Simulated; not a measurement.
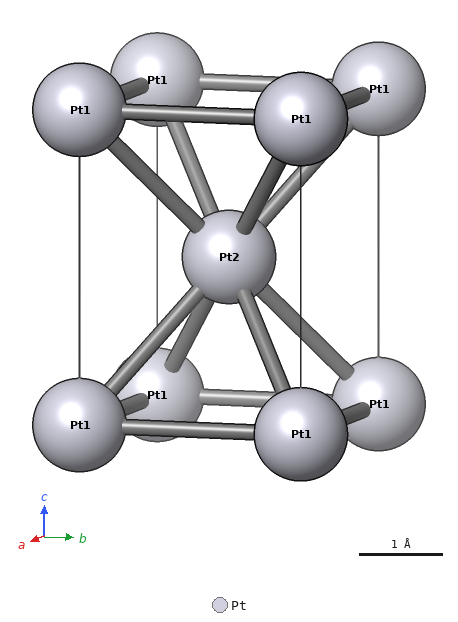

Figure 1. The starting structure (ball-and-stick view of the reduced cell, seen slightly off an axis; atoms are numbered from 1 in the order of the input). Near neighbours in the crystal (not all of them lie inside the picture): Pt has 12 Pt at 2.72 to 2.79 Å.

## Geometry relaxation, with input and output: Pt

System: Pt (I4/mmm, 2 atoms in the cell).
Method: DFT r2SCAN, scalar-relativistic, plane waves, PAW, no spin polarisation.

The structure derives from a Materials Project entry. It belongs to a series of runs on one base structure; here: film's bulk on the substrate's plane, third vector and atoms relaxed. Figures and captions count atoms from 1; the log counts them from 0 in places.

### Log
```
Warning: crystal.symmetry: narrowed to the stabiliser of the k-point mesh — unitary ops 16 → 8; excluded 8 operations that carry a point of the 9×9×17 mesh (shift [0, 0, 0]) off the mesh (the run samples exactly the mesh kpoints.mp_grid names, as under crystal.symmetry.detect: false, and its converged state has the mesh's symmetry, not the crystal's; ε∞, the Born charges and the force constants of a linear response (`dielectric:` by the response, `phonons.method: dfpt`) are averaged over those of the crystal's operations that the state keeps within a tolerance, where `mesh_tensors`, `unaveraged_element` or `gamma_mean_max_change_ev_ang2` stands beside them; a row that `dielectric.field_direction` solves alone is averaged likewise, with nothing beside; a Γ-centred mesh of equal divisions is mapped onto itself by every operation and keeps the whole group, as does a half-shifted one under kpoints.further_shifts: images)
Engine: dft, aarch64-unknown-linux-gnu
Pseudopotentials: kind: paw
Pseudopotential: Pt, paw, valence charge 18, recommended cutoff 500 eV (meta_gga), Pt.paw
Functional definition: r2SCAN
  parameter k0 = 0.174
  parameter k1 = 0.065
  parameter a1 = 4.9479
  exchange = r2scan_x(k0 = k0, k1 = k1, a1 = a1)
  correlation = r2scan_c
Crystal: 2 atoms, lattice volume = 30.021 Å³
Basis set: ecut = 500 eV, 763 PW (Γ), exchange–correlation on 120×120×96 points (64 copies of the dense FFT grid, shifted against one another)
Bands: 22, of which v1, the nominal top of the filled ones, is band 18 counted from 1 (17 counted from 0)
Symmetry: 8 space group operations
k-points: 385 of 1377
Non-local potential: Pt, projectors of the file, l = 0: 3, l = 1: 2, l = 2: 2, l = 3: 1
PAW form: soft (Blöchl's): semilocal exchange-correlation on the pseudo side does not see the compensation charge
PAW frozen core: Pt, regenerated for the run's functional (the file was generated under x = pbe(κ = 0.804, μ = 0.2195149727645171), c = pbe(β = 0.06672455060314922))
PAW one-centre angular grid: Pt, 590 points (default); XC on 160 Gauss nodes
Initial density: superposition of atomic densities (neutral atoms: chi_scale 0, normalization atom), corrected by the library's trained network
Initial wavefunctions: pseudopotential atomic-orbital guess
Functional: x = r2scan, c = r2scan; τ floored in thin density (d = 2e-4 eV/Å³)
SCF iter   1: F=—  HF=-25073.545167 eV  |F-HF|=—  |Δ(HF+E_count)|=         —  Δρ=1.39e-2  dr2=4.45e-2  dr2_τ=2.39e-2  ethr=1.77e-3  ⟨swp⟩=5.1  Hψ=34931  notcnv=0
preconditioner: auto → Kerker (q_TF=auto, 2.812 Å⁻¹)  [metal: Δε(μ)=0.003 eV  Ē_g=9.891 eV  σ=0.100 eV  W_gap=0.02  n_scr=14 (ndim 8)  ℏωp=30.3 eV  f_vac=0.000  D(μ)=3.39/eV (n_scr^D=44)]
SCF iter   2: F=—  HF=-25073.554006 eV  |F-HF|=—  |Δ(HF+E_count)|=   8.84e-3  Δρ=6.63e-3  dr2=8.84e-3  dr2_τ=1.31e-3  ethr=1.23e-4  ⟨swp⟩=2.2  Hψ=15141  notcnv=0
SCF iter   3: F=—  HF=-25073.554351 eV  |F-HF|=—  |Δ(HF+E_count)|=   3.45e-4  Δρ=1.65e-3  dr2=4.97e-4  dr2_τ=2.60e-5  ethr=2.46e-5  ⟨swp⟩=2.0  Hψ=11887  notcnv=0
SCF iter   4: F=—  HF=-25073.554613 eV  |F-HF|=—  |Δ(HF+E_count)|=   2.62e-4  Δρ=3.85e-4  dr2=2.87e-5  dr2_τ=2.15e-6  ethr=1.38e-6  ⟨swp⟩=2.0  Hψ=12216  notcnv=0
SCF iter   5: F=—  HF=-25073.554655 eV  |F-HF|=—  |Δ(HF+E_count)|=   4.15e-5  Δρ=1.22e-4  dr2=3.69e-6  dr2_τ=1.87e-7  ethr=7.99e-8  ⟨swp⟩=2.4  Hψ=14107  notcnv=0
SCF iter   6: F=—  HF=-25073.554660 eV  |F-HF|=—  |Δ(HF+E_count)|=   4.98e-6  Δρ=2.51e-5  dr2=1.65e-7  dr2_τ=3.20e-8  ethr=1.02e-8  ⟨swp⟩=2.0  Hψ=12335  notcnv=0
SCF iter   7: F=-25073.554660 eV  HF=-25073.554660 eV  |F-HF|=6.72e-9  |Δ(HF+E_count)|=   6.67e-8  Δρ=9.03e-6  dr2=1.88e-8  dr2_τ=6.68e-10  ethr=2.78e-10  ⟨swp⟩=7.8  Hψ=52078  notcnv=0
SCF 1 converged in 7 iterations: F = -25073.554660 eV  dr2 = 1.88e-8
  greatest PAW one-centre occupation: 1.000 electrons in one spin orbital (limit 2), on the Pt atom at site 1 (counted from 0), in its partial waves of l = 0
relax step   1: F+E_penalty+E_count = -25073.55465975 eV  Δ(F+E_penalty+E_count) = +0.000e0 eV  max|allowed force component| = 6.705e-29 eV/Å  Δτ_max = 0.0000 Å  P = +5.672 GPa  Ω = 30.021 Å³  fix = [a, b, gamma]  reactions: a +8.068, b +7.822 GPa  (7 SCF iters, dr2 threshold 1.00e-7 eV, accepted)
Crystal: 2 atoms, lattice volume = 30.206 Å³
Basis set: ecut = 500 eV, 771 PW (Γ), exchange–correlation on 120×120×96 points (64 copies of the dense FFT grid, shifted against one another)
Initial density: handed on by an earlier stage of this run
Initial wavefunctions: those handed on with the density
iter 1 solved again at ethr=6.51e-7 eV; its pass at ethr=3.10e-3 eV (dr2=2.34e-4 eV) is discarded
SCF iter   1: F=—  HF=-25073.550410 eV  |F-HF|=—  |Δ(HF+E_count)|=         —  Δρ=1.28e-3  dr2=2.34e-4  dr2_τ=4.80e-3  ethr=6.51e-7  ⟨swp⟩=2.1  Hψ=49130  notcnv=0
preconditioner: auto → Kerker (q_TF=auto, 2.809 Å⁻¹)  [metal: Δε(μ)=0.006 eV  Ē_g=9.805 eV  σ=0.100 eV  W_gap=0.04  n_scr=14 (ndim 8)  ℏωp=30.2 eV  f_vac=0.000  D(μ)=3.47/eV (n_scr^D=44)]
SCF iter   2: F=—  HF=-25073.554625 eV  |F-HF|=—  |Δ(HF+E_count)|=   4.22e-3  Δρ=6.17e-4  dr2=3.32e-5  dr2_τ=1.53e-5  ethr=6.50e-7  ⟨swp⟩=2.0  Hψ=14855  notcnv=0
SCF iter   3: F=—  HF=-25073.554623 eV  |F-HF|=—  |Δ(HF+E_count)|=   2.62e-6  Δρ=3.47e-4  dr2=9.94e-6  dr2_τ=1.10e-6  ethr=9.22e-8  ⟨swp⟩=1.1  Hψ=8630  notcnv=0
SCF iter   4: F=—  HF=-25073.554625 eV  |F-HF|=—  |Δ(HF+E_count)|=   2.62e-6  Δρ=4.19e-5  dr2=4.14e-7  dr2_τ=5.53e-8  ethr=2.76e-8  ⟨swp⟩=2.2  Hψ=12809  notcnv=0
SCF iter   5: F=-25073.554625 eV  HF=-25073.554625 eV  |F-HF|=1.88e-8  |Δ(HF+E_count)|=   4.44e-8  Δρ=1.24e-5  dr2=4.52e-8  dr2_τ=2.43e-9  ethr=5.56e-10  ⟨swp⟩=8.1  Hψ=53095  notcnv=0
SCF 2 converged in 5 iterations: F = -25073.554625 eV  dr2 = 4.52e-8
relax step   2: F+E_penalty+E_count = -25073.55462514 eV  Δ(F+E_penalty+E_count) = +3.460e-5 eV  max|allowed force component| = 6.311e-30 eV/Å  Δτ_max = 0.0000 Å  P = +3.953 GPa  Ω = 30.206 Å³  energy of the carried Pulay correction = -8.624e-5 eV  fix = [a, b, gamma]  reactions: a +6.529, b +6.348 GPa  (5 SCF iters, dr2 threshold 2.00e-7 eV, accepted)
Crystal: 2 atoms, lattice volume = 30.118 Å³
iter 1 solved again at ethr=1.43e-7 eV; its pass at ethr=3.10e-3 eV (dr2=5.16e-5 eV) is discarded
SCF iter   1: F=—  HF=-25073.554021 eV  |F-HF|=—  |Δ(HF+E_count)|=         —  Δρ=5.96e-4  dr2=4.76e-5  dr2_τ=1.07e-3  ethr=1.43e-7  ⟨swp⟩=3.1  Hψ=44492  notcnv=0
preconditioner: auto → Kerker (q_TF=auto, 2.811 Å⁻¹)  [metal: Δε(μ)=0.007 eV  Ē_g=9.838 eV  σ=0.100 eV  W_gap=0.04  n_scr=14 (ndim 8)  ℏωp=30.3 eV  f_vac=0.000  D(μ)=3.43/eV (n_scr^D=44)]
SCF iter   2: F=—  HF=-25073.554950 eV  |F-HF|=—  |Δ(HF+E_count)|=   9.29e-4  Δρ=2.89e-4  dr2=6.90e-6  dr2_τ=3.01e-6  ethr=1.32e-7  ⟨swp⟩=2.0  Hψ=14883  notcnv=0
SCF iter   3: F=—  HF=-25073.554951 eV  |F-HF|=—  |Δ(HF+E_count)|=   1.06e-6  Δρ=1.59e-4  dr2=1.98e-6  dr2_τ=2.27e-7  ethr=1.92e-8  ⟨swp⟩=1.1  Hψ=8663  notcnv=0
SCF iter   4: F=-25073.554952 eV  HF=-25073.554952 eV  |F-HF|=2.49e-8  |Δ(HF+E_count)|=   5.62e-7  Δρ=1.89e-5  dr2=8.36e-8  dr2_τ=1.20e-8  ethr=5.56e-10  ⟨swp⟩=6.3  Hψ=54119  notcnv=0
SCF 3 converged in 4 iterations: F = -25073.554952 eV  dr2 = 8.36e-8
relax step   3: F+E_penalty+E_count = -25073.55495152 eV  Δ(F+E_penalty+E_count) = -3.264e-4 eV  max|allowed force component| = 7.889e-31 eV/Å  Δτ_max = 0.0000 Å  P = +4.757 GPa  Ω = 30.118 Å³  energy of the carried Pulay correction = -4.544e-5 eV  fix = [a, b, gamma]  reactions: a +7.252, b +7.039 GPa  (4 SCF iters, dr2 threshold 2.00e-7 eV, accepted)
Initial wavefunctions: pseudopotential atomic-orbital guess (no wavefunctions were taken with the density)
iter 1 solved again at ethr=6.12e-9 eV; its pass at ethr=3.10e-3 eV (dr2=2.20e-6 eV) is discarded
SCF iter   1: F=—  HF=-25073.554998 eV  |F-HF|=—  |Δ(HF+E_count)|=         —  Δρ=2.36e-5  dr2=9.67e-8  dr2_τ=8.46e-8  ethr=6.12e-9  ⟨swp⟩=4.0  Hψ=62096  notcnv=0
preconditioner: auto → Kerker (q_TF=auto, 2.811 Å⁻¹)  [metal: Δε(μ)=0.007 eV  Ē_g=9.836 eV  σ=0.100 eV  W_gap=0.04  n_scr=14 (ndim 8)  ℏωp=30.3 eV  f_vac=0.000  D(μ)=3.43/eV (n_scr^D=44)]
SCF iter   2: F=—  HF=-25073.554998 eV  |F-HF|=—  |Δ(HF+E_count)|=   6.12e-8  Δρ=1.21e-5  dr2=2.22e-8  dr2_τ=3.15e-9  ethr=2.69e-10  ⟨swp⟩=2.6  Hψ=13166  notcnv=0
SCF iter   3: F=—  HF=-25073.554998 eV  |F-HF|=—  |Δ(HF+E_count)|=   5.77e-9  Δρ=2.77e-6  dr2=1.21e-9  dr2_τ=1.33e-10  ethr=6.17e-11  ⟨swp⟩=2.3  Hψ=13035  notcnv=0
SCF iter   4: F=-25073.554998 eV  HF=-25073.554998 eV  |F-HF|=1.46e-11  |Δ(HF+E_count)|=   1.12e-9  Δρ=5.50e-7  dr2=5.17e-11  dr2_τ=1.96e-11  ethr=1.00e-12  ⟨swp⟩=4.0  Hψ=43481  notcnv=0
SCF 4 converged in 4 iterations: F = -25073.554998 eV  dr2 = 5.17e-11
relax step   4: F+E_penalty+E_count = -25073.55499769 eV  Δ(F+E_penalty+E_count) = -4.617e-5 eV  max|allowed force component| = 3.944e-31 eV/Å  Δτ_max = 0.0000 Å  P = +4.759 GPa  Ω = 30.118 Å³  fix = [a, b, gamma]  reactions: a +7.253, b +7.040 GPa  stress off target by 3.38e-2 GPa on what of the cell is left free  SCF on the basis re-selected at this cell (its energy is not comparable with the rows above)  (4 SCF iters)
```

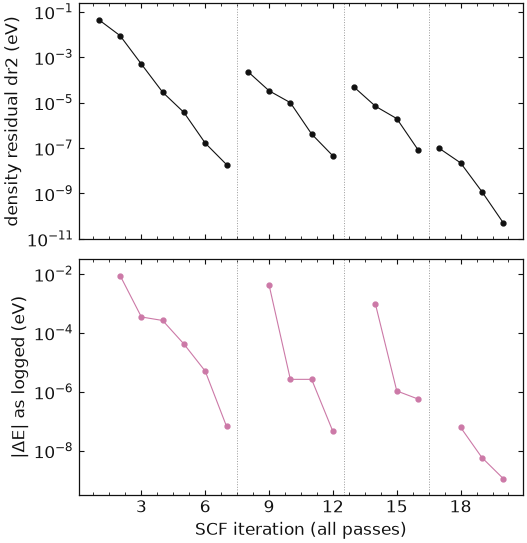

Figure 2. Convergence of the self-consistent field: density residual dr2 and size of the energy change against the SCF iteration. The dotted lines part the SCF passes of the relaxation: geometry steps, rejected trials and re-solves on a re-selected basis. The passes take 7, 5, 4 and 4 iterations.

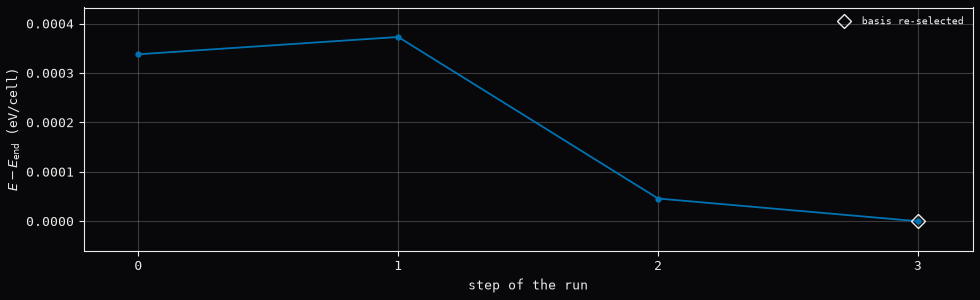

Figure 3. Progress of the relaxation, step by step (the first geometry is step 0 here and step 1 in the log). Over 2 geometry steps the energy falls by 0.3 meV per cell of the calculation. All forces vanish by symmetry, so only the cell relaxes. The pressure goes from 5.67 to 4.76 GPa. No atom moves by more than 0.005 Å relative to the cell. The volume changes by +0.3 %, with a 2.795 → 2.799 Å (+0.1 %), b 2.795 → 2.800 Å (+0.2 %), c stays at 3.849 Å, γ 92.9° → 93.1°. Among the contacts that change: Pt1–Pt1 2.795 → 2.800 Å. The space group stays I4/mmm (No. 139). A last SCF at the same geometry on a re-selected plane-wave basis shifts the energy by next to nothing (0.0 meV per cell of the calculation). (Atoms are counted from 1 in the order of the input.)

```
basis re-selected at this cell: Δ(F+E_penalty+E_count) = -4.617e-5 eV, ΔP = +0.002 GPa vs the last step (what re-selecting the basis moved, of the pressure what is left beyond the Pulay correction that the steps carried, after the strain that the cell walked since its last selection, with what the two solves' SCF thresholds leave and, on support functions, any second-order correction that the steps lacked; it is no measure of the basis error at this ecutwfc). This SCF's stress stands 3.38e-2 GPa from its target on what of the cell is left free (relax.cell.stress_tol is 1.00e-1 GPa) and its largest allowed force component is 3.94e-31 eV/Å (relax.f_tol is 1.00e-2 eV/Å): within both
SCF converged after 4 iterations
Free energy (F): -25073.554998 eV
Harris-Foulkes:  -25073.554998 eV  (|F-HF|=1.46e-11)
Internal energy: -25073.537856 eV  (E = F + TS)
E sigma→0 (E₀):  -25073.546427 eV
Entropy (-TS):   -0.017142 eV (-8.571 meV/atom)
Fermi energy:    23.162058 eV
--- Per-component energies (eV) ---
  E_band       = -292.619947
  E_kinetic    = 1277.171987
  E_local      = -2928.691838  (includes V_loc(G=0)·N_el)
  E_nonlocal   = 404.132684
  E_hartree    = 1091.577170
  E_xc         = -500.905942
  E_vxc        = -676.034832  (∫ρ·V_xc dr)
  E_paw        = -18959.896635  (= ΣΔE_a)
  E_vpaw       = -595.517983  (= ΣTr[D̂ρ^β])
  E_aug_tail   = 0.000309  (compensation charges beyond the density's cutoff)
  E_vtau       = 43.165798  (kinetic-family band-sum trace: ∫τ·v_τ [+ j·A + Jᵃ·Aᵃ] dr)
  E_ewald      = -5456.462601
  E_core_change = -0.462989  (= ΣΔE_core)
  E_smearing   = -0.017142  (= −TS)
  E_closure    = 0.000000  (closes the sum)
  Σ components = -25073.554998   (vs F -25073.554998, Δ=0.00e0)
--- Forces (eV/Å), atoms counted from 1 ---
  atom   1  Pt     0.00000000     0.00000000     0.00000000
  atom   2  Pt    -0.00000000     0.00000000     0.00000000
  max |Σ_I F_I| component: 7.89e-31 eV/Å
--- Stress (GPa, compression-positive) ---
        7.253305      -0.000000       0.025795
       -0.000000       7.039849      -0.000000
        0.025795      -0.000000      -0.016416
  P = ⅓ Tr σ = 4.7589 GPa (47.589 kbar)
--- Band table (eV; the first three rows and the last of 385) ---
  k-point 0: bands = ["-77.3765", "-77.3215", "-31.2433", "-30.9903", "-30.9359", "-30.7644", "-30.7436", "-30.7394", "12.6900", "15.8874", "16.3191", "18.8189", "19.4864", "19.4890", "21.0060", "21.8016", "23.0731", "23.4026", "24.0338", "25.5230", "33.0974", "34.7109"]
  k-point 1: bands = ["-77.3750", "-77.3215", "-31.2351", "-30.9988", "-30.9362", "-30.7807", "-30.7491", "-30.7449", "12.8712", "16.0127", "16.4431", "18.7125", "19.5851", "19.5877", "20.8714", "21.8436", "22.5259", "22.8426", "24.0341", "26.4912", "32.6370", "34.8950"]
  k-point 2: bands = ["-77.3708", "-77.3215", "-31.2113", "-31.0232", "-30.9369", "-30.8274", "-30.7647", "-30.7605", "13.3984", "16.3602", "16.8127", "18.4191", "19.8772", "19.8798", "20.5106", "21.1668", "21.9653", "22.2346", "24.0348", "28.1135", "31.9928", "34.3525"]
  k-point 384: bands = ["-77.3404", "-77.3374", "-31.2398", "-31.2231", "-30.8780", "-30.8588", "-30.8037", "-30.7883", "15.7220", "15.9270", "18.7741", "18.8947", "19.6256", "19.6316", "20.9366", "21.0016", "22.5704", "22.9403", "23.7303", "24.8163", "30.1089", "31.3281"]
--- Relaxed structure (3 steps of the walk, 3 accepted, 1 SCFs on fresh bases) ---
  F+E_penalty+E_count = -25073.55499769 eV   max|allowed force component| = 3.944e-31 eV/Å   (the final SCF, on the basis selected at the relaxed cell)
  cell:  # Å, volume = 30.1179 Å³
    - [3.849278779442201, 1.054629496732555e-26, 0.0008242922684506004]
    - [1.0529189100668947e-26, 3.8492788677, -1.3863044590273041e-18]
    - [-1.924205518030194, -7.296904480252433e-19, 2.032253494877169]
  atoms:
    - { symbol: Pt, position: [0.0, 0.0, 0.0] }
    - { symbol: Pt, position: [0.5000000000000001, 0.5000000000000001, -2.710505431213761e-20] }
```

### Trajectory as extended XYZ (Å, eV, eV/Å), 4 frames, from step=1 to step=4
```
2
Lattice="3.8493 0.0000 0.0000 0.0000 3.8493 0.0000 -1.9246 0.0000 2.0261" Properties=species:S:1:pos:R:3:forces:R:3 step=1 energy=-25073.55466 pressure_GPa=5.67
Pt    0.0000    0.0000    0.0000    0.0000   0.0000   0.0000
Pt    1.9246    1.9246    0.0000    0.0000   0.0000   0.0000
2
Lattice="3.8493 0.0000 0.0008 0.0000 3.8493 0.0000 -1.9242 0.0000 2.0382" Properties=species:S:1:pos:R:3:forces:R:3 step=2 energy=-25073.55463 pressure_GPa=3.95
Pt    0.0000    0.0000    0.0000    0.0000   0.0000   0.0000
Pt    1.9246    1.9246    0.0004    0.0000   0.0000   0.0000
2
Lattice="3.8493 0.0000 0.0008 0.0000 3.8493 0.0000 -1.9242 0.0000 2.0323" Properties=species:S:1:pos:R:3:forces:R:3 step=3 energy=-25073.55495 pressure_GPa=4.76
Pt    0.0000    0.0000    0.0000    0.0000   0.0000   0.0000
Pt    1.9246    1.9246    0.0004    0.0000   0.0000   0.0000
2
Lattice="3.8493 0.0000 0.0008 0.0000 3.8493 0.0000 -1.9242 0.0000 2.0323" Properties=species:S:1:pos:R:3:forces:R:3 step=4 energy=-25073.55500 pressure_GPa=4.76
Pt    0.0000    0.0000    0.0000    0.0000   0.0000   0.0000
Pt    1.9246    1.9246    0.0004    0.0000   0.0000   0.0000
```

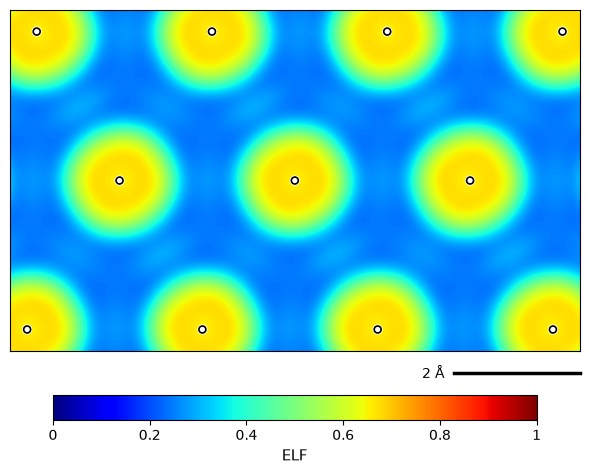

Figure 4. ELF on the (110) plane of the calculation cell. Circles mark the nuclei in the plane (Pt). The section cuts through Pt sites. Pt–Pt (2.72 Å): the ELF is about 0.30 at the midpoint (no localised pair between them). Pt–Pt (2.80 Å): the ELF is about 0.25 at the midpoint; no shared electron pair. The strong features right at Pt lie inside the PAW spheres (semicore, d or f shells) and say nothing about bonding. The fields are those of the smooth PAW valence density.

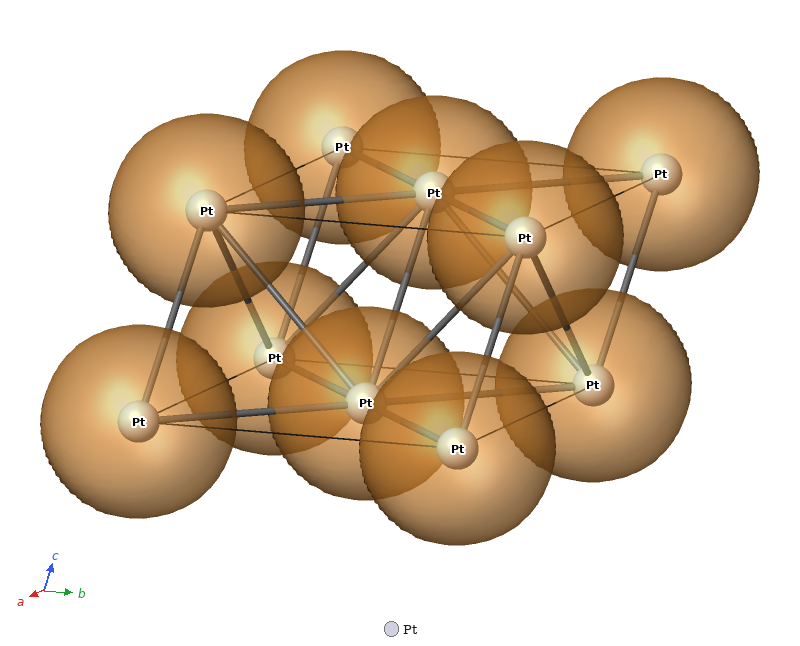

Figure 5. Isosurface of the valence electron density at 0.6 e/Å³ (orange), seen slightly off an axis. Sticks mark near contacts. The outline is the calculation cell. At this value the density breaks into separate islands; it holds about 80 % of the electrons treated as valence (semicore included). It is pinched off along the Pt–Pt (2.72 Å) and Pt–Pt (2.80 Å) contacts. On the grid the lowest density along these lines, outside the cores, is 0.41 e/Å³ (Pt–Pt, 2.72 Å) and 0.35 e/Å³ (Pt–Pt, 2.80 Å).

This output came from the following input.

### The input
```yaml
crystal:
  lattice:
    - [3.8492788677, 0.0, 0.0]
    - [0.0, 3.8492788677, 0.0]
    - [-1.9246394338, 0.0, 2.0260931738]
  atoms:
    - { symbol: Pt, position: [0.0, 0.0, 0.0] }
    - { symbol: Pt, position: [0.5, 0.5, 0.0] }
basis:
  ecutwfc: 500
kpoints:
  mp_grid: { grid: [9, 9, 17] }
hamiltonian:
  xc: r2scan
scf:
  occupations: { method: gaussian, width: 0.1 }
output:
  forces: true
  stress: true
  eigenvalues: true
  write_density: true
  write_potential: true
  elf: true
  volumetric_format: npy
relax:
  adjacent_minimum: "off"
  f_tol: 0.01
  max_steps: 50
  cell: { fix: [a, b, gamma], stress_tol: 0.1 }
```

Command:
```bash
dft run input.yaml --threads 8 --pin off --max-ram 20480MiB --backend cpu --events-out ev --progress --plain --runs-dir out
```

### Key numbers

| quantity | value |
| --- | --- |
| outcome | converged |
| space group (tolerance 0.01 Å) | I4/mmm (139) |
| electrons treated | 36 |
| free energy | −25073.5550 eV |
| Fermi energy | 23.162 eV |
| gap on the k-point mesh | none (metallic) |
| pressure | 4.76 GPa |
| final volume | 30.12 Å³ |
| largest force (length of the vector) at the end | under 0.001 eV/Å |
| final cell | a = 3.849 Å, b = 3.849 Å, c = 2.799 Å, α = 90.00°, β = 133.42°, γ = 90.00° |
| hardware | 8 threads of Arm Neoverse V2, 24 GiB of memory available, shared host |
| wall time | 14 s (CPU time 1.8 min) |
| peak memory | 0.67 GiB |

### Notes

The program warns: the k-point mesh lowers the symmetry that the run can use. Spin–orbit coupling is left out, which matters for Pt.
